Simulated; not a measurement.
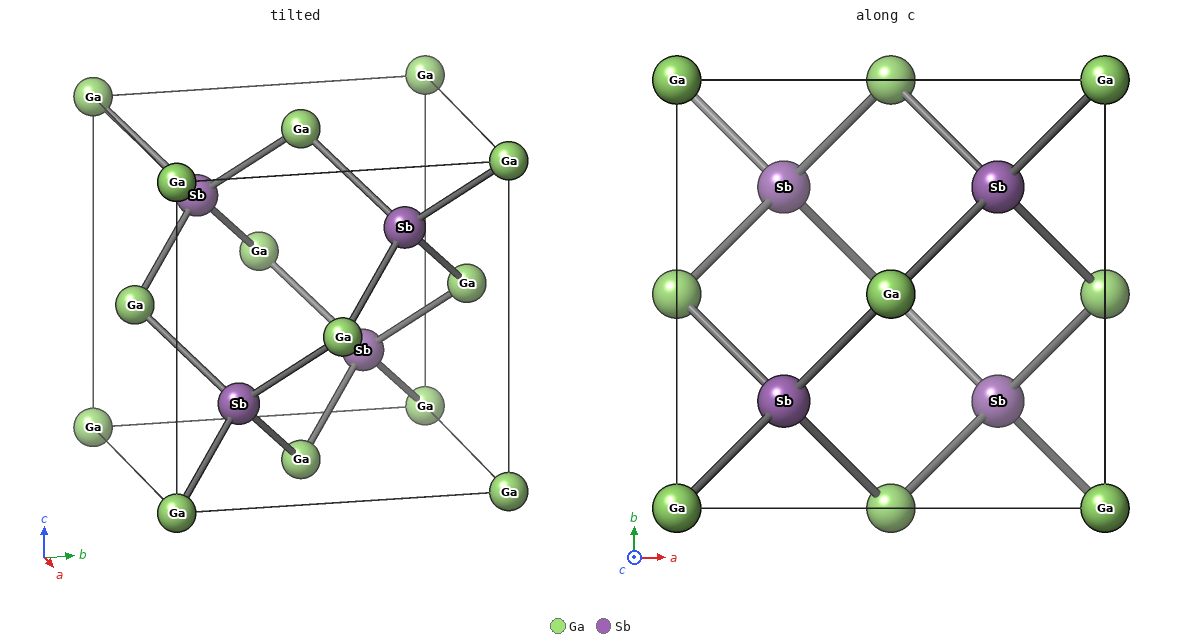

View slightly off an axis and along the c axis, drawn as a ball-and-stick model. The lines enclose the conventional unit cell; boundary atoms appear with their images.

GaSb, zinc blende (sphalerite type), space group F-43m (No. 216), a = 6.132 Å, b = 6.132 Å, c = 6.132 Å, α = 90.00°, β = 90.00°, γ = 90.00°. The model was built from a structure as deposited in the Crystallography Open Database. Earlier steps of the study may have refined or changed the cell and positions. It was run through an electronic-structure code as a DFT input.

This one geometry was computed with an electronic-structure code (DFT, plane waves, PAW) at three levels of theory: HSE06, PBE0 and r2SCAN. It was relaxed beforehand with r2SCAN.

### How does the band gap change with the level of theory?

r2SCAN: a gap of 0.41 eV, direct; HSE06: a gap of 0.77 eV, direct; PBE0: a gap of 1.33 eV, direct.

### Collect the results in a table.

| level | cutoff (eV) | k-mesh of the run's cell | gap (eV) | pressure (GPa) |
| --- | --- | --- | --- | --- |
| HSE06 | 420 | 6×6×6 | 0.77 | 0.2 |
| PBE0 | 420 | 6×6×6 | 1.33 | 0.0 |
| r2SCAN | 500 | 8×8×8 | 0.41 | 0.0 |

Gaps are taken on the k-mesh, the band path or extra points of each run.

Wall-clock times with 2 atoms in the input: r2SCAN single point, 9.1 s; PBE0 single point, 2.6 min; HSE06 single point, 2.6 min. They ran on 2 threads (processor not recorded). Launch command: `dft run input.yaml --threads 2 --pin off --max-ram 2211MiB --backend cpu --events-out ev --progress --plain --runs-dir out`. Each time covers all that its run computed. The program was a development build.
